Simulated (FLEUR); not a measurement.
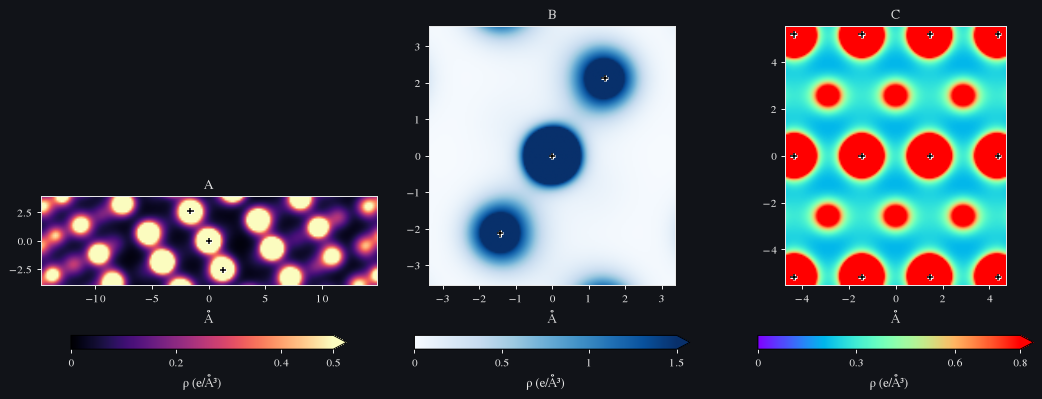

The total electron density of 3 systems, each on a plane through atoms (crosses mark nuclei in the plane).

Theory: FLEUR, Kohn-Sham DFT of a periodic cell, PBEsol, all-electron.

System 1: Ta, the (010) plane of the conventional cell. Space group P6₃/mmc; a cell that goes back to a database of computed crystals (as listed there, or changed since), not necessarily the ambient phase.

```xyz
2
Lattice="2.9004 0.0000 0.0000 -1.4502 2.5118 0.0000 0.0000 0.0000 5.1663" Properties=species:S:1:pos:R:3 pbc="T T T"
Ta    0.0000    1.6745    1.2916
Ta    1.4502    0.8373    3.8747
```

System 2: ZrS₂, the (110) plane of the conventional cell. Space group P-3m1; a cell that goes back to a database of computed crystals (as listed there, or changed since), not necessarily the ambient phase.

System 3: Bi₂Se₃, the (111) plane of the conventional cell. Space group R-3m.

**Match each panel to its system.**

Panel A is system 3, Bi₂Se₃: the plane holds Bi and Se. Bi–Se (2.85 Å): ρ at the midpoint is about 0.34 e/Å³. Panel B is system 2, ZrS₂: the plane holds Zr and S. Zr–S (2.57 Å): ρ is about 0.43 e/Å³ halfway. Panel C is system 1, Ta: the plane holds Ta. Ta–Ta (2.90 Å): ρ at the midpoint is about 0.31 e/Å³.

Run times: of two of the runs behind this (PBEsol single point; inputs of 2 to 3 atoms), the shorter needed 60 s of wall time and the longer 3.6 min, on 1 to 4 threads or MPI ranks of AMD EPYC 7R43 (Zen 3) or Arm Neoverse V2. Launch command of the longer: `inpgen -f crystal.txt -profile fastHighL; mpirun -n 4 fleur_MPI -pe_per_kpt 1`. The hosts were shared with other jobs, which can slow a run.
